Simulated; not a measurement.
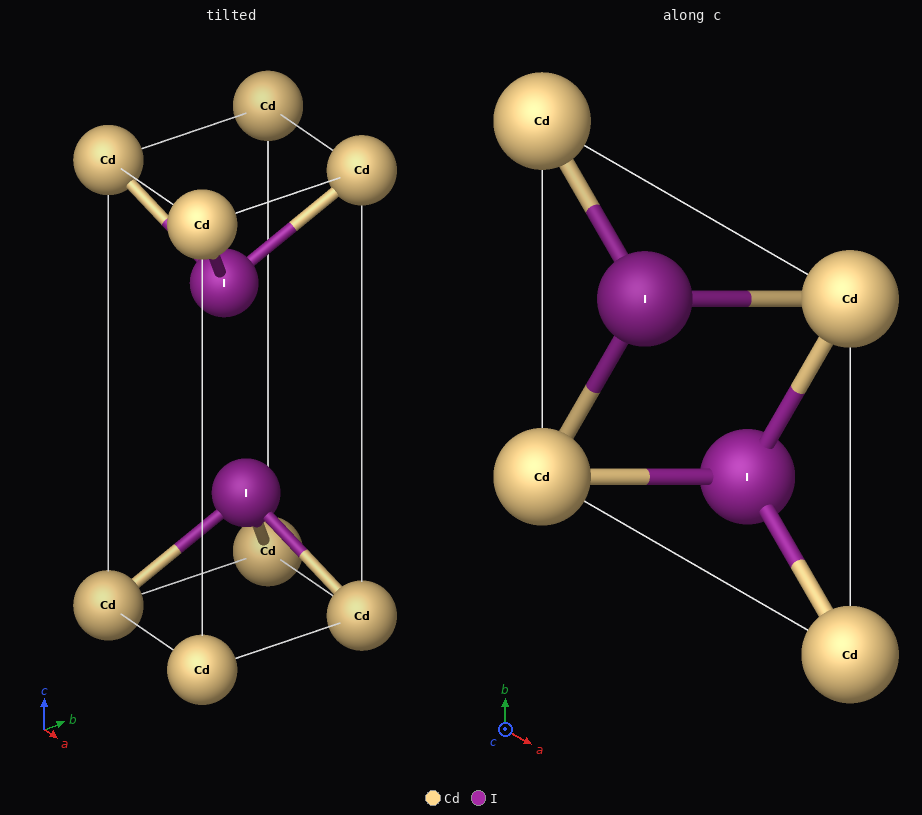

Structure drawing (ball-and-stick), viewed slightly off an axis and along the c axis. The wireframe shows the conventional unit cell. Cell: a = 4.33 Å, b = 4.33 Å, c = 7.82 Å, α = 90.00°, β = 90.00°, γ = 120.00°.

Provenance: a structure as deposited in the Crystallography Open Database. Earlier steps of the study, as a rule a relaxation of our own, may have changed the cell and positions, so they can lie some per cent off the listed ones. It was the input of a calculation with the program.

What structure is drawn here?

Answer. The structure is one of CdI2. It is primitive hexagonal, space group P-3m1 (No. 164). Its structure type: cadmium iodide (CdI₂, 1T) type. One cell contains 1 Cd, 2 I, 3 atoms in all. Each Cd has six I in an octahedral arrangement at about 3.0 Å. Each I atom has three Cd in a trigonal pyramidal arrangement at about 3.0 Å around it. The contacts within bonding distance build CdI2 layers parallel to (001).

The calculation: unnamed code, DFT PBE, scalar-relativistic, plane waves, PAW, with plane waves up to 420 eV, a 10×10×6 mesh of k-points, Gaussian smearing of 0.05 eV, no spin polarisation.

Is the electronic structure metallic or gapped?

Answer. A semiconductor at this level, with a gap of 2.43 eV, indirect.

How are the electrons shared out in a Bader analysis?

Answer. Cd +0.80 e; I -0.40 e.

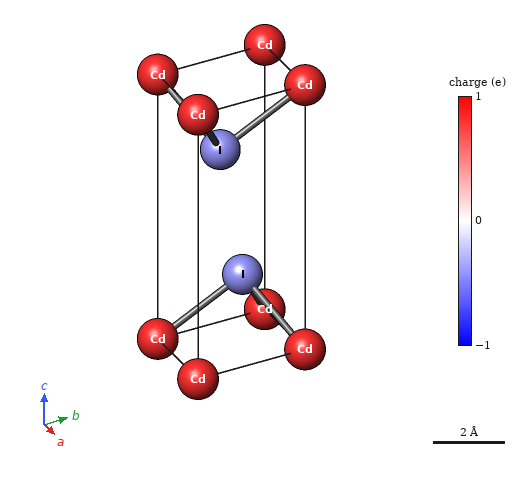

The atoms coloured by those charges. The run's cell of 3 atoms is drawn.

Does the calculation find this structure at rest?

Answer. Yes. All forces vanish to within 0.01 eV/Å. The pressure is 0.0 GPa, close to zero.

Run time: a run of the PBE single point behind this (3 atoms in its input) took 21 s of wall time on 4 threads of Arm Neoverse V2, with a peak memory of 0.86 GiB. Command: `dft run input.yaml --threads 4 --pin off --max-ram 7168MiB --backend cpu --events-out ev --progress --plain --runs-dir out`. The host was shared with other jobs. The program was a development build.
